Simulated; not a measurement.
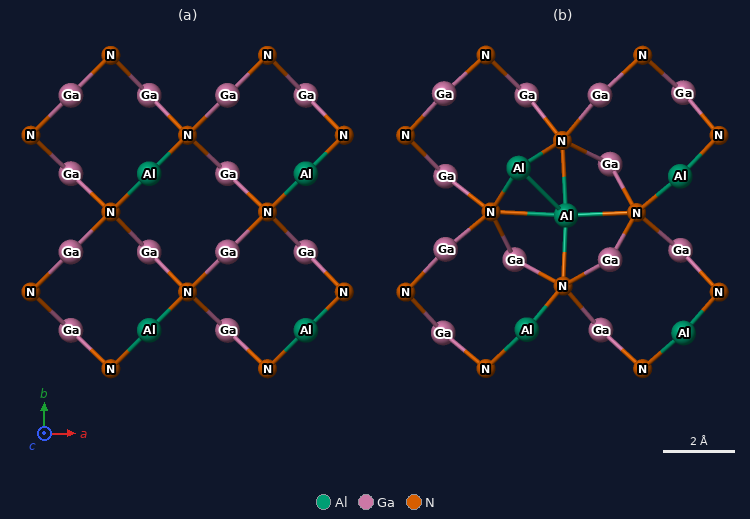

Left: perfect AlGa₃N₄. Right: the same region with one point defect, after relaxing the atoms in a supercell of 32 sites. Style: ball-and-stick. Shown: the atoms within 5.4 Å of one point, in a slice 4.2 Å thick across the line of sight, along the c axis.

Method: DFT PBEsol, scalar-relativistic, plane waves, PAW. Set-up: plane-wave cutoff 420 eV; k-point mesh 2 × 2 × 2; occupations gaussian; smearing width 0.01 eV; mesh shifted by (0.5, 0.5, 0.5); collinear spin. The cell is small and the k-mesh coarse, so the numbers are rough. The axes drawn are those of the host's conventional cell.

Question: Which defect is it?

Answer: An extra aluminium atom is put between the host's atoms (an interstitial).

The charge state of the cell is 0.

Question: What does the relaxation do around it?

Answer: The Al atom starts at a place that has, in the undisturbed host, about 1 Al at 1.93 Å, 3 Ga at 1.93 Å, 6 N at 2.21 to 2.26 Å around it and ends with 6 N at 2.01 to 2.14 Å, 3 Ga at 2.30 Å, 1 Al at 2.34 Å. Of the host's atoms, a gallium atom moves furthest from its site, by 0.41 Å. The Al atom itself moves about 0.19 Å from where it was put, the exact value depending on how a shift of the host is counted. The cell ends without a net magnetic moment.

Wall times, where recorded: PBEsol single point (32 atoms), 6.8 s on 4 threads of Arm Neoverse V1; PBEsol relaxation (33 atoms), 3.5 min on 4 threads of Arm Neoverse V2. Launch command: `dft run input.yaml --threads 4 --pin off --max-ram 10240MiB --backend cpu --events-out ev --progress --plain --runs-dir out`. This isn't a like-for-like benchmark. The machines were shared with other jobs. The program was a development build.
